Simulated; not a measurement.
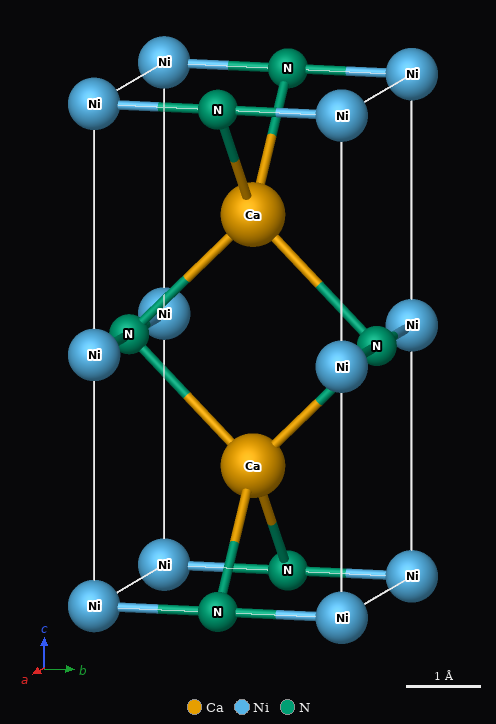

Crystal structure, ball-and-stick style, seen slightly off an axis. The frame is the conventional unit cell; atoms at its boundary are shown with their periodic copies. Cell: a = 3.51 Å, b = 3.51 Å, c = 6.95 Å, α = 90.00°, β = 90.00°, γ = 90.00°.

It derives from a structure as deposited in the Crystallography Open Database. Earlier steps of the study, as a rule a relaxation of our own, may have changed the cell and positions, so they can lie some per cent off the listed ones. A calculation with the program used it as input.

Question: Describe the crystal.

Answer: The compound is CaNiN. The lattice is primitive tetragonal and the space group P4_2/mmc (No. 131). Atoms per cell: 6 (2 Ca, 2 Ni, 2 N). The neighbours of Ca are four N at about 2.5 Å. The Ni atoms are each bonded to two N in a linear arrangement at about 1.8 Å. The coordination shell of N holds four Ca and two Ni in a distorted octahedral arrangement (about 2.5 Å to Ca, 1.8 Å to Ni). With all bonds counted the structure is a three-dimensional framework. Leaving out the bonds to Ca, what remains is NiN chains.

Results below were computed with DFT PBEsol, scalar-relativistic, plane waves, PAW; the settings were an energy cutoff of 420 eV, k-points on a 10×10×6 grid, Gaussian smearing of 0.1 eV, no spin polarisation (a spin-restricted run, not always the ground state).

Question: Predict the gap.

Answer: No gap: in this calculation bands cross the Fermi level.

Question: What does a Bader analysis give?

Answer: Ca +1.37 e; Ni +0.06 e; N -1.43 e.

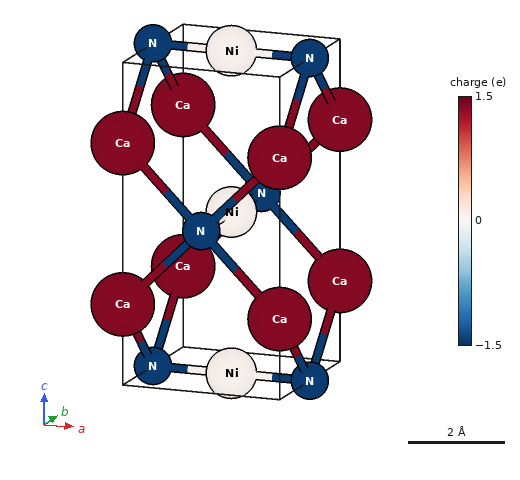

The atoms coloured by those charges. The run's cell of 6 atoms is drawn, so axes and origin can differ from the first picture.

Question: Do the forces and the stress vanish for this geometry?

Answer: Yes. All forces vanish to within 0.01 eV/Å. The pressure is 0.0 GPa, close to zero.

Cost: a run of the PBEsol single point behind this (6 atoms in its input) took 80 s on one thread of Intel Xeon Platinum 8488C (Sapphire Rapids), with a peak memory of 0.74 GiB. Command: `dft run input.yaml --threads 1 --pin off --max-ram 2560MiB --backend cpu --events-out ev --progress --plain --runs-dir out`. The host was shared with other jobs. The program was a development build.
